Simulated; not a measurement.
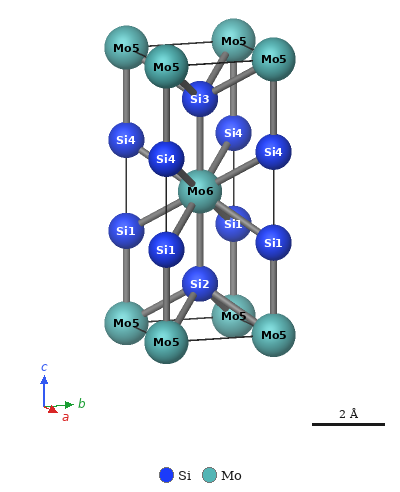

Fig. 1: The input geometry of the first run (ball-and-stick view of the cell of the calculation, seen slightly off an axis; atoms are numbered from 1 in the order of the input).

## What a change does: single-point calculation on MoSi2

System: MoSi2 (6 atoms in the cell).
Method of the first run: DFT PBE, scalar-relativistic, plane waves, PAW, no spin polarisation.

The structure derives from an entry of the Crystallography Open Database. Text and figures count atoms from 1; the logs count them from 0 in places.

### Input file, the first run
```yaml
crystal:
  lattice:
    - [3.2168473629, 0.0, 0.0]
    - [0.0, 3.2168473629, 0.0]
    - [0.0, 0.0, 7.8730200112]
  atoms:
    - { symbol: Si, position: [0.0, 0.0, 0.3350991396] }
    - { symbol: Si, position: [0.5, 0.5, 0.1649008604] }
    - { symbol: Si, position: [0.5, 0.5, 0.8350991396] }
    - { symbol: Si, position: [0.0, 0.0, 0.6649008604] }
    - { symbol: Mo, position: [0.0, 0.0, 0.0] }
    - { symbol: Mo, position: [0.5, 0.5, 0.5] }
basis:
  ecutwfc: 420
kpoints:
  mp_grid: { grid: [12, 12, 6] }
hamiltonian:
  xc: pbe
scf:
  occupations: { method: gaussian, width: 0.1 }
output:
  forces: true
  stress: true
  eigenvalues: true
```

Launched with:
```bash
dft run input.yaml --threads 1 --pin off --max-ram 2560MiB --backend cpu --events-out ev --progress --plain --runs-dir out
```

Hardware: 1 thread of Arm Neoverse V2, 112 GiB of memory available, shared host.

### Output, shortened to warnings, some set-up lines, iterations and results (the first run)
```
Basis set: ecut = 420 eV, 1579 PW (Γ), exchange–correlation on 48×48×108 points (8 copies of the dense FFT grid, shifted against one another)
Symmetry: 32 space group operations
k-points: 112 of 864
Initial density: superposition of atomic densities (neutral atoms: chi_scale 0, normalization atom), corrected by the library's trained network
[...]
SCF iter   1: F=—  HF=-12458.252255 eV  |F-HF|=—  |Δ(HF+E_count)|=         —  Δρ=4.13e-3  dr2=1.21e-2  ethr=1.77e-3  ⟨swp⟩=6.2  Hψ=14154  notcnv=0
SCF iter   2: F=—  HF=-12458.251700 eV  |F-HF|=—  |Δ(HF+E_count)|=   5.55e-4  Δρ=2.27e-3  dr2=4.35e-3  ethr=2.76e-5  ⟨swp⟩=1.8  Hψ=4412  notcnv=0
SCF iter   3: F=—  HF=-12458.251051 eV  |F-HF|=—  |Δ(HF+E_count)|=   6.49e-4  Δρ=2.71e-4  dr2=6.36e-5  ethr=9.89e-6  ⟨swp⟩=2.1  Hψ=4363  notcnv=0
SCF iter   4: F=—  HF=-12458.251125 eV  |F-HF|=—  |Δ(HF+E_count)|=   7.36e-5  Δρ=6.66e-5  dr2=5.73e-6  ethr=1.44e-7  ⟨swp⟩=2.2  Hψ=4680  notcnv=0
SCF iter   5: F=—  HF=-12458.251124 eV  |F-HF|=—  |Δ(HF+E_count)|=   8.77e-7  Δρ=1.79e-5  dr2=1.64e-7  ethr=1.30e-8  ⟨swp⟩=2.2  Hψ=4338  notcnv=0
SCF iter   6: F=-12458.251124 eV  HF=-12458.251124 eV  |F-HF|=2.17e-9  |Δ(HF+E_count)|=   1.78e-8  Δρ=3.29e-6  dr2=7.49e-9  ethr=2.27e-10  ⟨swp⟩=7.8  Hψ=13100  notcnv=0
SCF 1 converged in 6 iterations: F = -12458.251124 eV  dr2 = 7.49e-9
SCF converged after 6 iterations
Free energy (F): -12458.251124 eV
Harris-Foulkes:  -12458.251124 eV  (|F-HF|=2.17e-9)
Internal energy: -12458.248405 eV  (E = F + TS)
E sigma→0 (E₀):  -12458.249764 eV
Entropy (-TS):   -0.002719 eV (-0.453 meV/atom)
Fermi energy:    15.760610 eV
--- Per-component energies (eV) ---
  E_band       = -102.210783
  E_kinetic    = 1060.439066
  E_local      = -2316.143698  (includes V_loc(G=0)·N_el)
  E_nonlocal   = 385.045847
  E_hartree    = 861.395061
  E_xc         = -596.160574
  E_vxc        = -656.602469  (∫ρ·V_xc dr)
  E_paw        = -8453.424790  (= ΣΔE_a)
  E_vpaw       = -297.742670  (= ΣTr[D̂ρ^β])
  E_aug_tail   = 0.000080  (compensation charges beyond the density's cutoff)
  E_ewald      = -3399.399398
  E_smearing   = -0.002719  (= −TS)
  E_closure    = 0.000000  (closes the sum)
  Σ components = -12458.251124   (vs F -12458.251124, Δ=0.00e0)
--- Forces (eV/Å), atoms counted from 1 ---
  atom   1  Si    -0.00000000     0.00000000     0.01156991
  atom   2  Si    -0.00000000     0.00000000    -0.01156991
  atom   3  Si    -0.00000000     0.00000000     0.01156991
  atom   4  Si    -0.00000000     0.00000000    -0.01156991
  atom   5  Mo     0.00000000     0.00000000    -0.00000000
  atom   6  Mo     0.00000000     0.00000000    -0.00000000
  max |Σ_I F_I| component: 3.47e-18 eV/Å
--- Stress (GPa, compression-positive) ---
        0.029468       0.000000       0.000000
       -0.000000       0.029468       0.000000
        0.000000       0.000000      -0.052288
  P = ⅓ Tr σ = 0.0022 GPa (0.022 kbar)
```

For the second run the input was changed thus:
```diff
-    - [3.2168473629, 0.0, 0.0]
-    - [0.0, 3.2168473629, 0.0]
-    - [0.0, 0.0, 7.8730200112]
+    - [3.1685946525, 0.0, 0.0]
+    - [0.0, 3.1685946525, 0.0]
+    - [0.0, 0.0, 7.9179217416]
-    - { symbol: Si, position: [0.0, 0.0, 0.3350991396] }
-    - { symbol: Si, position: [0.5, 0.5, 0.1649008604] }
-    - { symbol: Si, position: [0.5, 0.5, 0.8350991396] }
-    - { symbol: Si, position: [0.0, 0.0, 0.6649008604] }
+    - { symbol: Si, position: [0.0, 0.0, 0.3349584105] }
+    - { symbol: Si, position: [0.5, 0.5, 0.1650415895] }
+    - { symbol: Si, position: [0.5, 0.5, 0.8349584105] }
+    - { symbol: Si, position: [0.0, 0.0, 0.6650415895] }
-  ecutwfc: 420
+  ecutwfc: "500 eV"
+  precision: f64
+  eigensolver: { kind: davidson }
```

Predict how the results change.

With the same functional and potentials, the second run lies 9.0 meV per atom higher (other lines of the input change too). The pressure goes from 0.00 to 5.04 GPa. The volume per atom goes from 13.58 to 13.25 Å³. The number of SCF iterations is the same. The plane waves at Γ go from 1579 to 2033. On the same kind of shared host the second run took about 1.8 times as long.

### Output, shortened to warnings, some set-up lines, iterations and results (the second run)
```
Basis set: ecut = 500 eV, 2033 PW (Γ), exchange–correlation on 48×48×120 points (8 copies of the dense FFT grid, shifted against one another)
Symmetry: 32 space group operations
k-points: 112 of 864
Initial density: superposition of atomic densities (neutral atoms: chi_scale 0, normalization atom), corrected by the library's trained network
[...]
SCF iter   1: F=—  HF=-12458.199455 eV  |F-HF|=—  |Δ(HF+E_count)|=         —  Δρ=4.46e-3  dr2=1.59e-2  ethr=1.77e-3  ⟨swp⟩=7.9  Hψ=14036  notcnv=0
SCF iter   2: F=—  HF=-12458.198168 eV  |F-HF|=—  |Δ(HF+E_count)|=   1.29e-3  Δρ=2.44e-3  dr2=5.55e-3  ethr=3.62e-5  ⟨swp⟩=3.5  Hψ=6263  notcnv=0  defer=26
SCF iter   3: F=—  HF=-12458.197201 eV  |F-HF|=—  |Δ(HF+E_count)|=   9.67e-4  Δρ=3.45e-4  dr2=8.45e-5  ethr=1.53e-7  ⟨swp⟩=4.5  Hψ=14135  notcnv=0  defer=1
SCF iter   4: F=—  HF=-12458.197167 eV  |F-HF|=—  |Δ(HF+E_count)|=   3.40e-5  Δρ=8.07e-5  dr2=9.68e-6  ethr=1.53e-7  ⟨swp⟩=3.2  Hψ=7108  notcnv=0  defer=1
SCF iter   5: F=—  HF=-12458.197165 eV  |F-HF|=—  |Δ(HF+E_count)|=   1.71e-6  Δρ=2.07e-5  dr2=3.50e-7  ethr=1.92e-8  ⟨swp⟩=3.0  Hψ=6292  notcnv=0
SCF iter   6: F=-12458.197165 eV  HF=-12458.197166 eV  |F-HF|=3.36e-8  |Δ(HF+E_count)|=   4.63e-8  Δρ=6.00e-6  dr2=4.22e-8  ethr=6.92e-10  ⟨swp⟩=4.2  Hψ=7795  notcnv=0
SCF 1 converged in 6 iterations: F = -12458.197165 eV  dr2 = 4.22e-8
  Residual-converged pass: ⟨swp⟩=3.0  Hψ=6762  notcnv=0  max |occ|·‖R‖ = 6.6e-6 eV (tolerance 6.7e-6 eV)  dr2=4.32e-8  dr2_onsite=1.69e-9  max |Δocc| = 2.1e-9
SCF converged after 6 iterations
Free energy (F): -12458.197165 eV
Harris-Foulkes:  -12458.197166 eV  (|F-HF|=3.36e-8)
Internal energy: -12458.193606 eV  (E = F + TS)
E sigma→0 (E₀):  -12458.195386 eV
Entropy (-TS):   -0.003560 eV (-0.593 meV/atom)
Fermi energy:    16.309303 eV
--- Per-component energies (eV) ---
  E_band       = -83.510165
  E_kinetic    = 1064.936731
  E_local      = -2289.392891  (includes V_loc(G=0)·N_el)
  E_nonlocal   = 385.777366
  E_hartree    = 856.105912
  E_xc         = -597.860868
  E_vxc        = -658.860928  (∫ρ·V_xc dr)
  E_paw        = -8453.801337  (= ΣΔE_a)
  E_vpaw       = -298.171483  (= ΣTr[D̂ρ^β])
  E_aug_tail   = 0.000016  (compensation charges beyond the density's cutoff)
  E_ewald      = -3423.958536
  E_smearing   = -0.003560  (= −TS)
  E_closure    = -0.000000  (closes the sum)
  Σ components = -12458.197165   (vs F -12458.197165, Δ=0.00e0)
--- Forces (eV/Å), atoms counted from 1 ---
  atom   1  Si     0.00000000     0.00000000    -0.00443288
  atom   2  Si     0.00000000     0.00000000     0.00443288
  atom   3  Si     0.00000000     0.00000000    -0.00443288
  atom   4  Si     0.00000000     0.00000000     0.00443288
  atom   5  Mo     0.00000000     0.00000000     0.00000000
  atom   6  Mo     0.00000000     0.00000000     0.00000000
  max |Σ_I F_I| component: 3.47e-18 eV/Å
--- Stress (GPa, compression-positive) ---
        7.566385      -0.000000       0.000000
        0.000000       7.566385       0.000000
        0.000000       0.000000      -0.006589
  P = ⅓ Tr σ = 5.0421 GPa (50.421 kbar)
```

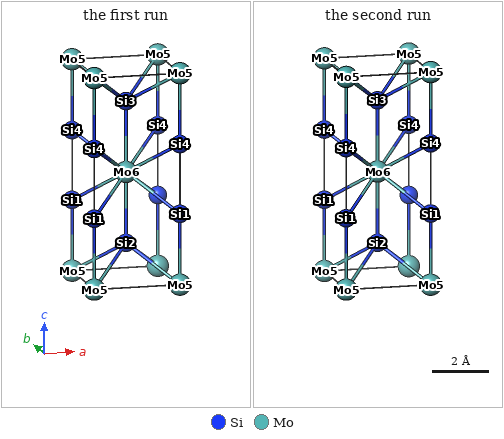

Fig. 2: The two input geometries at one scale (ball-and-stick view of the cell of the calculation, seen slightly off an axis). The atoms keep their places relative to the cell (all moves are under 0.005 Å). The volume changes by −2.4 %, with a = b 3.217 → 3.169 Å (−1.5 %), c 7.873 → 7.918 Å (+0.6 %). Among the contacts that change: Si1–Mo6 2.619 → 2.594 Å, Si1–Mo5 2.638 → 2.652 Å.

### The two runs side by side

| quantity | the first run | the second run |
| --- | --- | --- |
| outcome | converged | converged |
| free energy per atom (eV) | −2076.3752 | −2076.3662 |
| energy per atom, smearing taken to zero (eV) | −2076.3750 | −2076.3659 |
| gap on the mesh (eV) | 0.00 | 0.00 |
| pressure (GPa) | 0.00 | 5.04 |
| volume per atom (Å³) | 13.58 | 13.25 |
| largest force (eV/Å) | 0.012 | 0.004 |
| SCF iterations | 6 | 6 |
| irreducible k-points | 112 | 112 |
| plane waves at Γ | 1579 | 2033 |
| wall time (shared host) | 11 s | 21 s |
